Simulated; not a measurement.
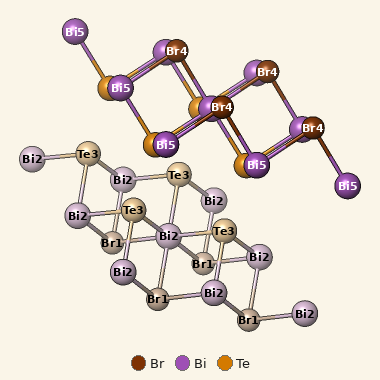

The system is a bilayer of two BiTeBr sheets (1T type), the upper one turned upside down (mirrored in its plane) (6 atoms in the cell); the picture shows the structure at the first grid point; the lower layer is drawn fainter. The upper layer of a bilayer is slid over the lower one; relaxed at each slide: nothing; the origin of the map has Te6 above Te3; the distance between the facing planes is held at 3.73 Å. Places are given modulo a cell vector. The map is drawn in real space over the plane of the slide. The grid has 9 × 9 points; 12 points were computed and 69 follow by symmetry. Energies: mJ/m², counted from the lowest grid point. At a held distance the lowest stacking need not be the one that binds best once the distance relaxes. All numbers below come from DFT PBE+D3(BJ), scalar-relativistic, plane waves, PAW. Settings: cutoff 420 eV, k-mesh 6×6×1, gaussian smearing 0.05 eV, no spin polarisation.

Its coordinates:

```yaml
crystal:
  lattice:
    - [4.27234, 0.00000, 0.00000]
    - [-2.13617, 3.69995, 0.00000]
    - [0.00000, 0.00000, 24.71724]
  atoms:
    - { symbol: Br, position: [0.66667, 0.33333, 0.18206] }
    - { symbol: Bi, position: [0.00000, 0.00000, 0.25635] }
    - { symbol: Te, position: [0.33333, 0.66666, 0.32805] }
    - { symbol: Br, position: [0.66667, 0.33333, 0.62496] }
    - { symbol: Bi, position: [0.00000, 0.00000, 0.55067] }
    - { symbol: Te, position: [0.33333, 0.66666, 0.47896] }
```

Range: slide of the upper layer along the first cell vector from 0.000 to 0.889; slide of the upper layer along the second cell vector from 0.000 to 0.889.

> What landscape does the calculation give?

The lowest grid point is at (3/9, 6/9) of the cell vectors; the map holds 2 wells of about this depth. No other kind of well shows on this grid. The highest grid point, (0/9, 0/9) of the cell vectors, lies 77.9 mJ/m² above the lowest. On the interpolated surface the easiest way out of the lowest well to a well of about the same depth near (6/9, 3/9) of the cell vectors passes a barrier of about 6.3 mJ/m². Facing atoms of the upper layer at the lowest point: Te above Br of a deeper plane, the Bi behind them above Te; at the highest: Te above Te, the Bi behind them above Bi.

```
second ↓, first →   0/9   1/9   2/9   3/9   4/9   5/9   6/9   7/9   8/9
              8/9  68.5  52.6  29.9  11.6   4.9  11.6  29.9  52.6  68.5
              7/9  46.0  29.9  13.2   3.1   3.1  13.2  29.9  46.0  52.6
              6/9  22.4  11.6   3.1   0.0   3.1  11.6  22.4  29.9  29.9
              5/9   8.1   4.9   3.1   3.1   4.9   8.1  11.6  13.2  11.6
              4/9   8.1  11.6  13.2  11.6   8.1   4.9   3.1   3.1   4.9
              3/9  22.4  29.9  29.9  22.4  11.6   3.1   0.0   3.1  11.6
              2/9  46.0  52.6  46.0  29.9  13.2   3.1   3.1  13.2  29.9
              1/9  68.5  68.5  52.6  29.9  11.6   4.9  11.6  29.9  52.6
              0/9  77.9  68.5  46.0  22.4   8.1   8.1  22.4  46.0  68.5
```

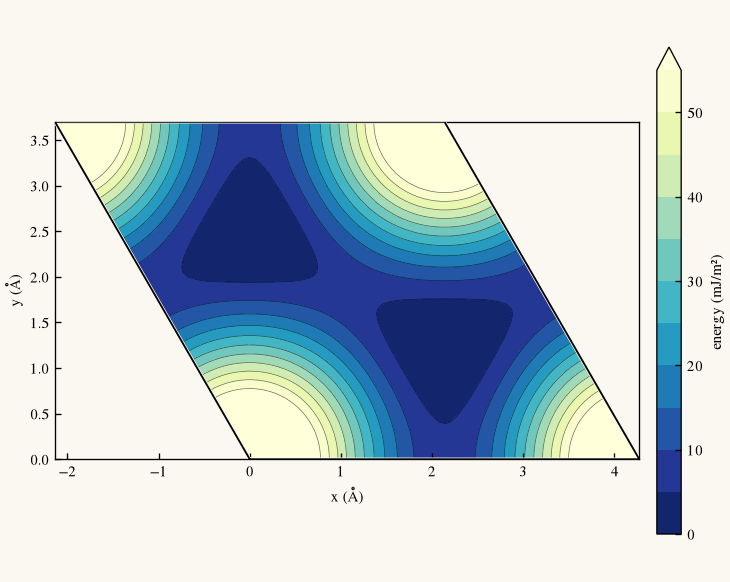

The picture shows filled contours, the outline of one cell of the plane, one colour for all values above the top of the scale. Between grid points the surface is interpolated.

Time for the 12 points that were run: 3 min on 1 thread of Intel(R) Xeon(R) 6975P-C (Granite Rapids), on a shared host.
